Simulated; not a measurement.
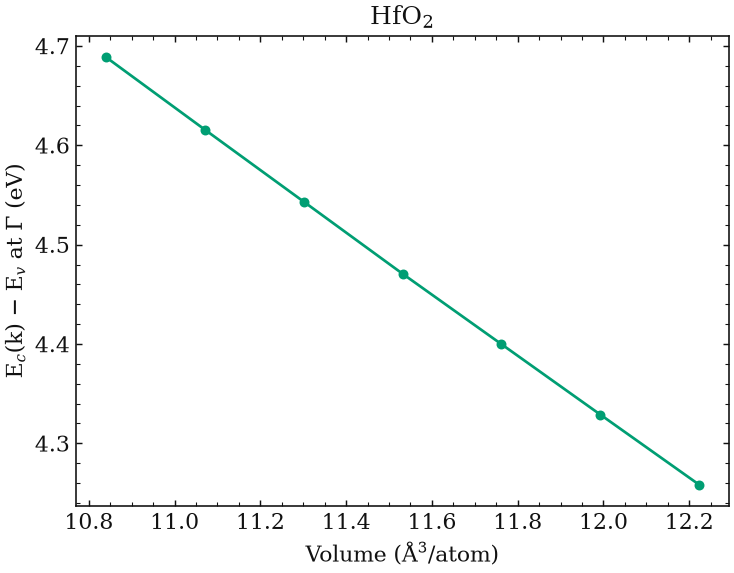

Lowest conduction level at Γ, counted from the valence-band top at Γ.

System: monoclinic HfO2, space group P2_1/c (No. 14), 12 atoms in the cell. The cell is scaled at fixed shape and fractional positions. At 11.53 Å³/atom, a = 5.12 Å, b = 5.19 Å, c = 5.28 Å, α = 90.00°, β = 99.35°, γ = 90.00°. Computed with an electronic-structure code: PBEsol, built-in PAW, spin-orbit coupling, no magnetisation, 5×5×5 k mesh, 420 eV cutoff.

Question: How does this level move from 10.84 Å³/atom to 12.22 Å³/atom?

Answer: Γ falls by 0.43 eV.

Question: What is the deformation potential dE/d ln V?

Answer: A straight line against ln V has a slope of −3.6 eV at Γ.

The values:
```
       volume  Γ (eV)
10.84 Å³/atom    4.69
11.07 Å³/atom    4.62
11.30 Å³/atom    4.54
11.53 Å³/atom    4.47
11.76 Å³/atom    4.40
11.99 Å³/atom    4.33
12.22 Å³/atom    4.26
```

The smallest gap over all k points computed is 4.30, 4.23, 4.16, 4.09, 4.03, 3.96 and 3.90 eV in turn; it lies up to 0.39 eV under the lowest value plotted. The PAW data sets were made with another functional. LDA, GGA and most meta-GGA functionals understate gaps. A mesh with an odd division misses points of the zone boundary, where a smaller gap can lie.

Timing: 7 timed runs behind this (PBEsol single point with spin-orbit coupling; inputs of 12 atoms) took 42 to 62 s of wall time each (median 44 s), on 2 threads of AMD EPYC 9B45 (Zen 5). Launch command: `dft run input.yaml --threads 2 --pin off --max-ram 5120MiB --backend cpu --events-out ev --progress --plain --runs-dir out`. The hosts were shared, and the program was a development build.
